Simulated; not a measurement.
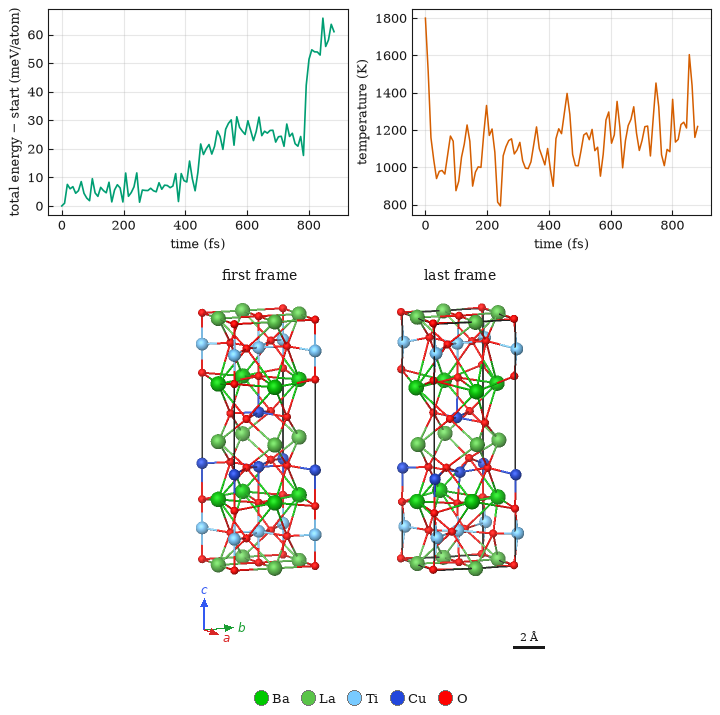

Molecular dynamics of Ba2La2Ti2Cu2O11 with a Cu vacancy (37 atoms in the cell, charge -1), of which 882 fs are on record. Style: ball-and-stick. Shown: the simulation cell, slightly off an axis. Bonds to atoms that aren't drawn are left out.

Level of theory: DFT PBE, scalar-relativistic, plane waves, PAW. Set-up: plane-wave cutoff 420 eV; k-point mesh 2 × 2 × 1; Fermi-Dirac smearing 0.05 eV; low-accuracy preset; constant energy (NVE); velocities drawn for 1800 K; time step 9 fs.

Input file:
```yaml
accuracy: low
crystal:
  lattice:
    - [-4.000583, -4.000583, 0.0]
    - [4.000583, -4.000583, 0.0]
    - [0.0, 0.0, 16.184263]
  atoms:
    - { symbol: Ba, position: [0.0, 0.5, 0.265645] }
    - { symbol: Ba, position: [0.0, 0.5, 0.734355] }
    - { symbol: La, position: [0.0, 0.5, 0.5] }
    - { symbol: La, position: [0.0, 0.5, 0.0] }
    - { symbol: Ti, position: [0.5, 0.5, 0.126935] }
    - { symbol: Ti, position: [0.5, 0.5, 0.873065] }
    - { symbol: Cu, position: [0.5, 0.5, 0.389074] }
    - { symbol: Cu, position: [0.5, 0.5, 0.610926] }
    - { symbol: O, position: [0.5, 0.5, 0.243086] }
    - { symbol: O, position: [0.5, 0.5, 0.756914] }
    - { symbol: O, position: [0.25, 0.25, 0.401379] }
    - { symbol: O, position: [0.25, 0.25, 0.598621] }
    - { symbol: O, position: [0.25, 0.75, 0.401379] }
    - { symbol: O, position: [0.25, 0.75, 0.598621] }
    - { symbol: O, position: [0.5, 0.5, 0.0] }
    - { symbol: O, position: [0.25, 0.25, 0.114757] }
    - { symbol: O, position: [0.25, 0.25, 0.885243] }
    - { symbol: O, position: [0.25, 0.75, 0.114757] }
    - { symbol: O, position: [0.25, 0.75, 0.885243] }
    - { symbol: Ba, position: [0.5, 0.0, 0.265645] }
    - { symbol: Ba, position: [0.5, 0.0, 0.734355] }
    - { symbol: La, position: [0.5, 0.0, 0.5] }
    - { symbol: La, position: [0.5, 0.0, 0.0] }
    - { symbol: Ti, position: [0.0, 0.0, 0.126935] }
    - { symbol: Ti, position: [0.0, 0.0, 0.873065] }
    - { symbol: Cu, position: [0.0, 0.0, 0.389074] }
    - { symbol: O, position: [0.0, 0.0, 0.243086] }
    - { symbol: O, position: [0.0, 0.0, 0.756914] }
    - { symbol: O, position: [0.75, 0.75, 0.401379] }
    - { symbol: O, position: [0.75, 0.75, 0.598621] }
    - { symbol: O, position: [0.75, 0.25, 0.401379] }
    - { symbol: O, position: [0.75, 0.25, 0.598621] }
    - { symbol: O, position: [0.0, 0.0, 0.0] }
    - { symbol: O, position: [0.75, 0.75, 0.114757] }
    - { symbol: O, position: [0.75, 0.75, 0.885243] }
    - { symbol: O, position: [0.75, 0.25, 0.114757] }
    - { symbol: O, position: [0.75, 0.25, 0.885243] }
total_charge: -1
basis:
  ecutwfc: 420.0
kpoints:
  mp_grid: { grid: [2, 2, 1] }
hamiltonian:
  xc: pbe
scf:
  occupations: { method: fermi_dirac, width: 0.05 }
  lower_state_search: "off"
  max_iter: 93
md:
  timestep: 9.0
  n_steps: 110
  ensemble: nve
  temperature: 1800.0
  initial_velocities: maxwell_boltzmann
  seed: 488656
```

Command:
```bash
dft run input.yaml --threads 4 --pin off --max-ram 10240MiB --backend cpu --events-out ev --progress --plain --runs-dir out
```

Question: Check the integration.

Answer: The total energy moves between 0 and 66 meV per atom from its start, in jumps that begin near 9 fs. That is too much for reliable dynamics. The time step of 9 fs is long for the fastest vibrations here (lightest element oxygen). The run was cut off by its time limit after 98 steps. Over the second half the temperature averages 1192 K (spread ±128 K). The potential energy in the second half lies on average 108 meV per atom above the first frame.

Limits of the set-up: the program's low-accuracy preset was used; the periodic images lie only 5.7 Å apart, so the values are limited by the cell's size; the cell is charged, on a uniform background, and energies carry no finite-size correction.

The run took 39 min on 4 threads of AMD EPYC 7R43 64-Core Processor (Zen 3), on a shared host, peak memory 2.4 GiB.
